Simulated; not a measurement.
System: Li₃As, space group P6_3/mmc (No. 194).

The given structure:
```
CELL_PARAMETERS angstrom
4.32886 0.00000 0.00000
-2.16443 3.74890 0.00000
0.00000 0.00000 7.72759
ATOMIC_POSITIONS crystal
Li 0.00000 0.00000 0.25000
Li 0.00000 0.00000 0.75000
Li 0.33333 0.66667 0.58469
Li 0.66667 0.33333 0.08469
Li 0.66667 0.33333 0.41531
Li 0.33333 0.66667 0.91531
As 0.33333 0.66667 0.25000
As 0.66667 0.33333 0.75000
```

How it was computed, with an electronic-structure code: Born effective charges by linear response at the zone centre, in units of the proton charge, Cartesian axes of the given cell; DFT, PBEsol, plane waves, PAW. Level: PBEsol, no spin polarisation.

```json
{"setting": "periodic directions", "value": "3"}
{"setting": "potentials", "value": "PAW"}
{"setting": "wave cutoff", "value": "420 eV"}
{"setting": "k mesh", "value": "6×6×4"}
```

Predict the mean Born effective charge of each atom. The cases: Li 1; Li 2; Li 3; Li 4; Li 5; Li 6; As 1; As 2.

As 1 and As 2 share the largest size, 2.50 e, and the charges add up to 0.00 e. Li 1 and Li 2 are equally anisotropic; for Li 1: its diagonal components run from 0.42 to 0.98 e. The Born charge xx, in e, is 0.984 for Li 1, 0.984 for Li 2, 0.768 for Li 3, 0.768 for Li 4, 0.768 for Li 5, 0.768 for Li 6, −2.520 for As 1 and −2.520 for As 2. The Born charge zz, in e, is 0.417 for Li 1, 0.417 for Li 2, 1.018 for Li 3, 1.018 for Li 4, 1.018 for Li 5, 1.018 for Li 6, −2.454 for As 1 and −2.454 for As 2.

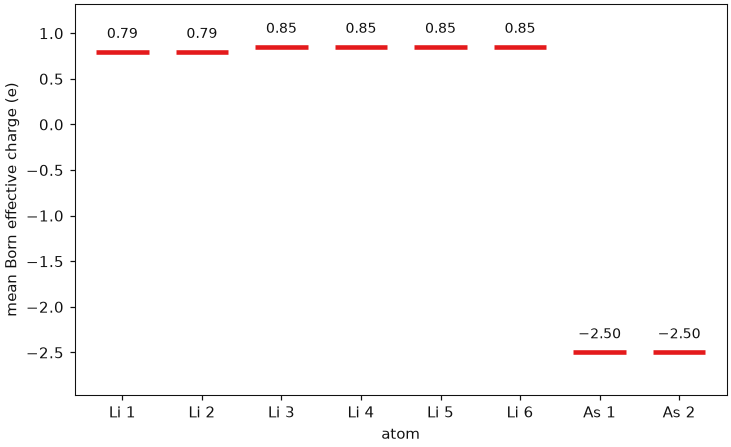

Keep in mind: response not fully shown to be converged on the k mesh.

Cost: the PBEsol phonon run behind this took 3.1 min on 2 threads of AMD EPYC 7R13 (Zen 3), with a peak memory of 1.2 GiB. Launch command: `dft run input.yaml --threads 2 --pin off --max-ram 29491MiB --backend cpu --events-out ev --progress --plain --runs-dir out`. The host was shared, so the time is rough. The program was a development build.
